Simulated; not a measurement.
Al3Ni2

The calculation's input:

```
crystal:
  lattice:
    - [4.1640243622, 0.0, 0.0]
    - [-2.0820121811, 3.6061508797, 0.0]
    - [0.0, 0.0, 5.0525268951]
  atoms:
    - { symbol: Al, position: [0.0, 0.0, 0.0] }
    - { symbol: Al, position: [0.3333333333, 0.6666666667, 0.6488191897] }
    - { symbol: Al, position: [0.6666666667, 0.3333333333, 0.3511808103] }
    - { symbol: Ni, position: [0.3333333333, 0.6666666667, 0.1457900114] }
    - { symbol: Ni, position: [0.6666666667, 0.3333333333, 0.8542099886] }
basis:
  ecutwfc: 420
kpoints:
  mp_grid: { grid: [12, 12, 8] }
hamiltonian:
  xc: pbe
scf:
  occupations: { method: gaussian, width: 0.1 }
output:
  forces: true
  stress: true
  eigenvalues: true
  write_density: true
  write_potential: true
  elf: true
  volumetric_format: npy
relax:
  adjacent_minimum: "off"
  f_tol: 0.008
  max_steps: 40
```

Run with:

```sh
dft run input.yaml --threads 1 --pin off --max-ram 2560MiB --backend cpu --events-out ev --progress --plain --runs-dir out
```

Below, planes, directions and counts refer to the conventional cell (a = 4.16 Å, b = 4.16 Å, c = 5.05 Å, α = 90.00°, β = 90.00°, γ = 120.00°).

The fields are those of the relaxed geometry.

Space group P-3m1; a structure from a database of computed crystals, not necessarily the ambient phase; changed on purpose from its base cell (equal strain along all axes, cell held, atoms relaxed: +3.0 %); computed pressure about −10 GPa in this cell; computed without spin polarisation.

All numbers below come from DFT PBE, scalar-relativistic, plane waves, PAW.

**What will maps of the valence pseudo-density and electron localisation function show?**

Al–Ni (2.51 Å): the density is about 0.3 e/Å³ at the midpoint; the ELF is about 0.40 at the midpoint.
Al–Ni (2.55 Å): ρ is about 0.31 e/Å³ halfway; the ELF is about 0.50 at the midpoint.

**Does the calculation give a band gap?**

It has no gap at the Fermi level in this calculation.

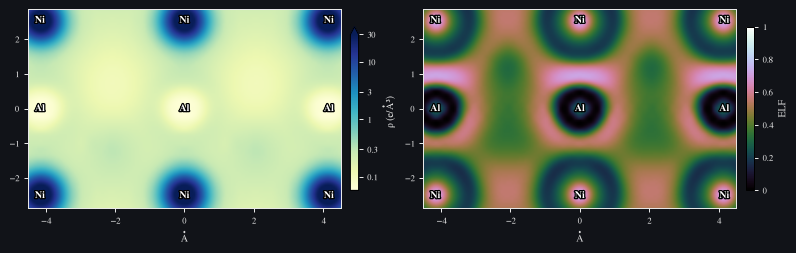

Computed valence pseudo-density and electron localisation function on the (100) plane of the conventional cell, in this order. 

Core electrons are frozen (PAW), and the valence fields are smoothed inside the atomic spheres.

Timing: the PBE relaxation behind this (5 atoms in its input) took 26 s on one thread of Intel Xeon 6975P-C (Granite Rapids), with a peak memory of 0.53 GiB. The host was shared with other jobs. The program was a development build.
